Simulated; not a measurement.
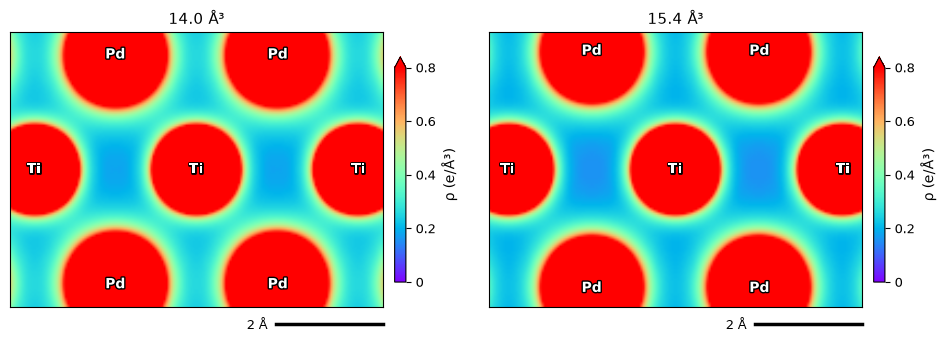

TiPd. The valence pseudo-density of cells scaled evenly to different volumes (given per atom above each panel), on the (101) plane of each (indices in the axes of the cell below), at one length scale and on one colour scale.

Computed without spin polarisation.

Method: DFT PBEsol, scalar-relativistic, plane waves, PAW.

The largest cell:

```
Ti Pd
1.0
     3.13190    0.00000    0.00000
     0.00000    3.13190    0.00000
     0.00000    0.00000    3.13190
Ti Pd
1 1
Direct
  0.50000 0.50000 0.50000
  0.00000 0.00000 0.00000
```

| volume (Å³/atom) | Ti–Pd contact in the plane (Å) | ρ at its midpoint (e/Å³) | pressure (GPa) | 
| --- | --- | --- | --- |
| 13.97 | 2.628 | 0.331 | 20.0 | 
| 14.95 | 2.688 | ? | ? | 
| 15.36 | 2.712 | 0.290 | 0.0 | 

What values belong in the row with question marks?

Over the known rows ln ρ falls by 1.57 per Å of Ti–Pd distance (the line through the two), which gives 0.301 e/Å³ at 2.688 Å; the calculation gives 0.301 e/Å³. For the pressure, a straight line in volume between the neighbouring rows gives 5.9 GPa; the calculation gives 4.9, lower because pressure rises ever faster on compression.

Cost: 3 timed runs behind this (inputs of 2 atoms) took 13 to 19 s of wall time each, on one thread of Arm Neoverse V1 or Intel Xeon 6975P-C (Granite Rapids). For example: PBEsol cell relaxation, 19 s. The hosts were shared with other jobs. The program was a development build.
